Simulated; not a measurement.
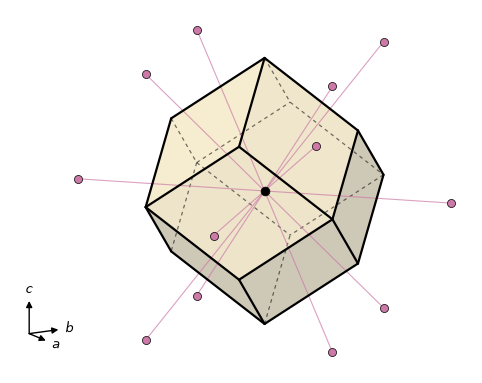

For AlAs, a calculation's input that goes back to an entry of the Crystallography Open Database (an earlier step may have relaxed or displaced it): the Wigner–Seitz cell of the crystal's lattice, with lines to the lattice points that define its faces. All values are computed from the atomic coordinates in the standard setting (tolerance 0.002 Å).

a = 5.661 Å, b = 5.661 Å, c = 5.661 Å, α = 90.00°, β = 90.00°, γ = 90.00°; lattice centring F.

Q: What is the cell's combinatorial type?

A: A rhombic dodecahedron: 12 faces (12 with 4 edges), 24 edges, 14 vertices. Its volume is that of the primitive cell, 45.3 Å³.

Q: Which lattice vectors do the faces bisect?

A:
| example | length (Å) | faces | edges of each | area (Å²) |
| --- | --- | --- | --- | --- |
| 1/2 a + 1/2 b | 4.00 | 12 | 4 | 5.7 |

Run time: the LDA single point behind this (2 atoms in its input) took 1.8 s of wall time on one thread (processor not recorded). The program was a development build.
